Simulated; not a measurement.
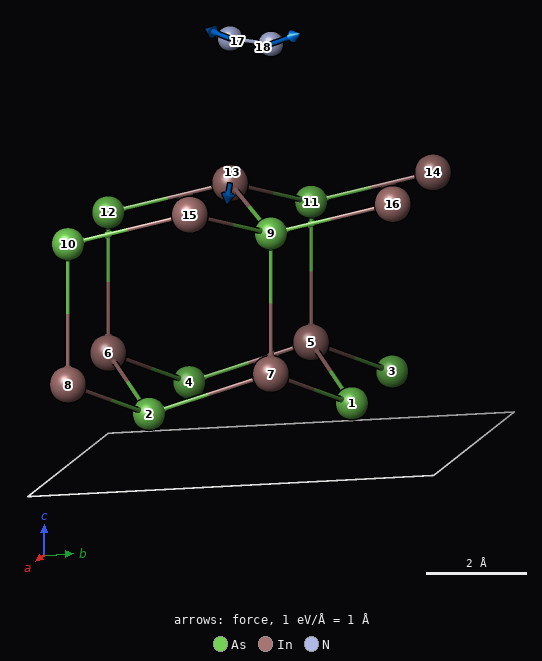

Starting geometry of a slab of composition In4As4N (cut from the F-43m phase) with the computed forces as blue arrows. Style: ball-and-stick. Shown: the cell of the calculation, outlined in the plane, without the vacuum (origin shifted), slightly off an axis.

Case: 1 N2 a cell, flat, over a top In site. The slab is the (1 1 1) face of InAs with N2 on it. 8 atoms are held fixed.

Level of theory: DFT PBE+D3(BJ), scalar-relativistic, plane waves, PAW. Set-up: plane-wave cutoff 420 eV; k-point mesh 3 × 3 × 1; occupations gaussian; smearing width 0.1 eV; no spin polarisation; dipole correction; atoms relaxed in a fixed cell; force threshold 0.04 eV/Å; at most 100 steps.

**Is this structure relaxed? If not, where do the atoms go?**

It isn't relaxed: the largest force vector, on N18, is 0.88 eV/Å. The final displacements have little in common with the starting forces (cosine between the two patterns 0.09). Over 19 accepted moves (21 points after the start) the energy falls by 0.174 eV per cell of the calculation. The largest force component left free by the constraints goes from 0.71 to 0.018 eV/Å. The line search rejected the trial steps at points 7, 10 of the run, counted from 0. The forces were under the threshold at step 6 (counted from 0), but the run went on from there. The largest move is that of N18, 1.82 Å at 81° to the normal (+c side). By element the largest moves are N 1.82 Å, In 0.05 Å, As 0.02 Å. The cell doesn't change. Some distances before and after: In6–As12 2.857 → 2.853 Å.

The PBE+D3(BJ) relaxation behind this (18 atoms in its input) took 7.2 min of wall time on 4 threads of Intel Xeon 6975P-C (Granite Rapids), with a peak memory of 4.1 GiB. The command was `dft run input.yaml --threads 4 --pin off --max-ram 10240MiB --backend cpu --events-out ev --progress --plain --runs-dir out`. The host was shared, so the time is rough. The program was a development build.
